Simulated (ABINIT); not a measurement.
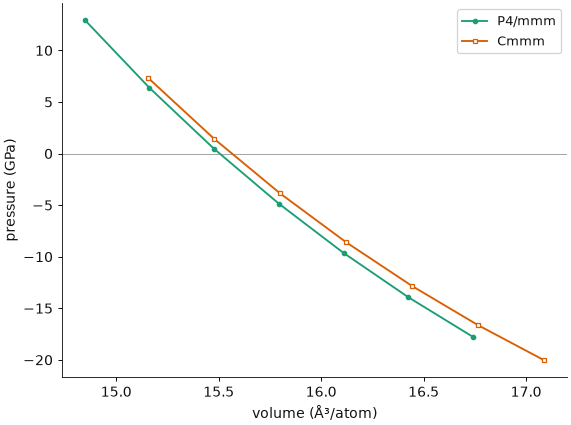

Computed with ABINIT 10.8.3: plane-wave DFT, no spin polarisation; energies at scaled volumes of the given cell, shape and fractions fixed, counted from the fit's minimum, third-order Birch-Murnaghan fit. Level: PBEsol.

occupations Fermi–Dirac; smearing width 0.05 eV; potentials PseudoDojo NC SR PBEsol v0.4.1 standard; wave cutoff 1143 eV.

Pressure against volume, with one curve for each structure, for TaRu.

Settings that differ: P4/mmm: k mesh 9×9×8; Cmmm: k mesh 10×10×7.

The fitted equilibrium volumes, smallest first, are P4/mmm 15.506, Cmmm 15.563 Å³/atom. The fitted bulk moduli, smallest first, are Cmmm 262.3, P4/mmm 272.7 GPa. For P4/mmm, the pressure falls from 12.96 GPa at volume 14.85 Å³/atom to −17.78 GPa at 16.74 Å³/atom, and changes sign near 15.50 Å³/atom. For Cmmm, the pressure falls from 7.35 GPa at volume 15.15 Å³/atom to −20.05 GPa at 17.09 Å³/atom, and changes sign near 15.57 Å³/atom.

Note: pressures at fixed basis lie under the slope of the energies; the atomic fractions, and in a volume scan the shape, are frozen while scaling, which makes layered, chain and framework solids too stiff.

Time and hardware: of two timed runs behind this (PBEsol equation of state; inputs of 2 atoms), the shorter took 12 min of wall time and the longer 26 min, on one thread of Arm Neoverse V1 or Arm Neoverse V2. Launch command: `abinit run.abi > log 2>&1`. The hosts were shared, so the times are rough.
